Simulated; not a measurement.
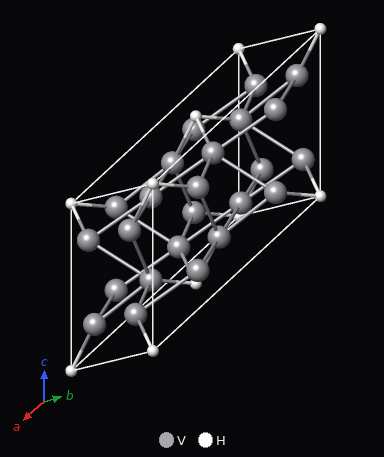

A ball-and-stick rendering, viewed from a general direction. The conventional unit cell is drawn as a box.

The box has a = 8.85 Å, b = 5.86 Å, c = 5.86 Å, α = 90.00°, β = 131.43°, γ = 90.00°.

Contacts drawn as bonds: H–V up to 2.49 Å, V–V up to 2.77 Å (cut-off distances).

The composition is V₈H.

Question: Identify the Bravais lattice.

Answer: Base-centred monoclinic.

Question: State the space group and its number.

Answer: C2/m (No. 12).

Origin of the cell: a structure based on an entry of the Materials Project. Earlier steps of the study may have refined or changed the cell and positions. It was set up as input for a calculation with the program.

Run time: the r2SCAN single point behind this was stopped at its time limit after 2 min of wall time on 2 threads of Arm Neoverse V1. Shared host; development build.
